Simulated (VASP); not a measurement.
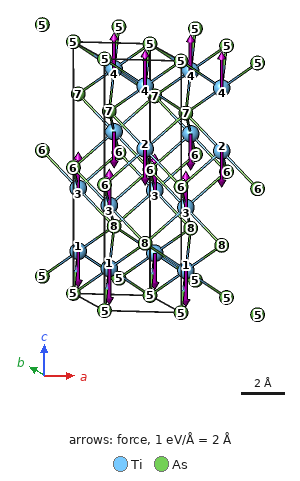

Starting geometry of crystalline TiAs (set up in P6_3/mmc) with the computed forces as purple arrows. The picture is a ball-and-stick view of the cell of the calculation, repeated 2 × 2 × 1 with one cell outlined, seen slightly off an axis.

The run lets cell and atoms move.

Level of theory: Kohn-Sham DFT of a periodic cell, PBEsol, VASP PAW PBE potentials, recommended (VASP).

Input file:
```
SYSTEM = TiAs
PREC = Accurate ; ENCUT = 600
EDIFF = 1E-6 ; ISMEAR = 1
SIGMA = 0.1 ; LREAL = .FALSE.
LASPH = .TRUE. ; NELM = 80
ALGO = Normal ; ISIF = 3
LWAVE = .FALSE. ; LCHARG = .FALSE.
GGA = PS ; IBRION = 2
NSW = 90 ; EDIFFG = -0.01
KPAR = 2
```

Run as
```bash
cat potpaw_PBE.64/Ti_sv/POTCAR potpaw_PBE.64/As/POTCAR > POTCAR
mpirun -np 2 vasp_std > vasp.out
```

Is this structure relaxed? If not, where do the atoms go?

It isn't relaxed: the largest force vector, on Ti atoms, is 0.91 eV/Å. The atoms end up moving mostly along the starting forces (cosine between the two patterns 1.00). The largest moves relative to the cell, 0.094 Å, are those of Ti1, Ti2, Ti3 and Ti4. Ti3 goes along +c. As stays in place. The drawn cell changes as follows: a = b 3.650 → 3.600 Å (−1.4 %), c 12.300 → 11.981 Å (−2.6 %); the volume changes by −5.3 %. Near-neighbour distances that change, for instance: Ti1–Ti3 3.075 → 3.184 Å, Ti2–Ti4 3.075 → 3.184 Å, Ti1–As5 2.609 → 2.508 Å, Ti1–As8 2.609 → 2.618 Å. Bond angles that change, for instance: As6–Ti3–As8 180.0° → 176.6°, Ti2–As6–Ti2 88.8° → 91.7°, As6–Ti3–As6 88.8° → 91.7°. The space group stays P6_3/mmc (No. 194). After 8 geometry steps the energy has fallen by 45.1 meV per atom. The largest force component goes from 0.91 to 0.0039 eV/Å. The pressure goes from −5.69 to 0.00 GPa. It ran on 2 threads of Intel(R) Xeon(R) 6975P-C (Granite Rapids) (shared host).

The PBEsol cell relaxation behind this (8 atoms in its input) took 9.8 min on 2 MPI ranks of Intel Xeon 6975P-C (Granite Rapids). The machine was shared with other jobs, which can slow a run.
